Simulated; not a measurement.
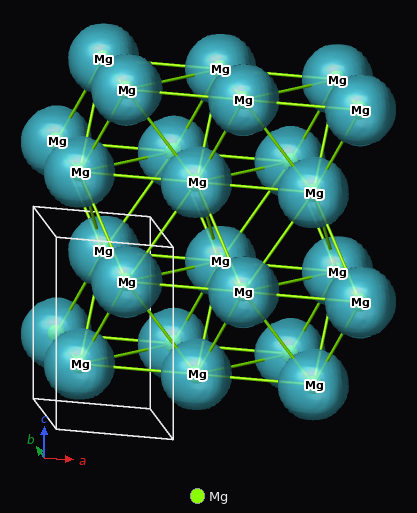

*Mg. Isosurface of the valence pseudo-density at 0.15 e/Å³ (cyan), seen slightly off an axis. Sticks mark near contacts.*

Space group P6₃/mmc; a cell that goes back to a database of computed crystals (as listed there, or changed since), not necessarily the ambient phase.

These are results of DFT PBE, scalar-relativistic, plane waves, PAW, not measurements.

In a PAW calculation such maps are meaningful between the atoms, not at the nuclei.

Question: What does this surface tell about the bonding?

Answer: At this value the density breaks into separate islands; it holds about 80 % of the electrons treated as valence (semicore included). It bridges none of the near contacts. It is pinched off along the sampled Mg–Mg (3.17 Å) contacts. On the grid the lowest density along these lines, outside the cores, is 0.1 e/Å³ (Mg–Mg, 3.17 Å).

Question: Does the calculation make it a metal, or give it a gap?

Answer: It is metallic or semimetallic at this level of theory: no gap opens.

Cost: a run of the PBE cell relaxation behind this (2 atoms in its input) took 6.6 s on 8 threads of Intel Xeon at 2.7 GHz, with a peak memory of 0.48 GiB. Launch command: `dft run input.yaml --threads 8 --pin off --max-ram 20480MiB --backend cpu --events-out ev --progress --plain --runs-dir out`. The host was shared, and the program was a development build.
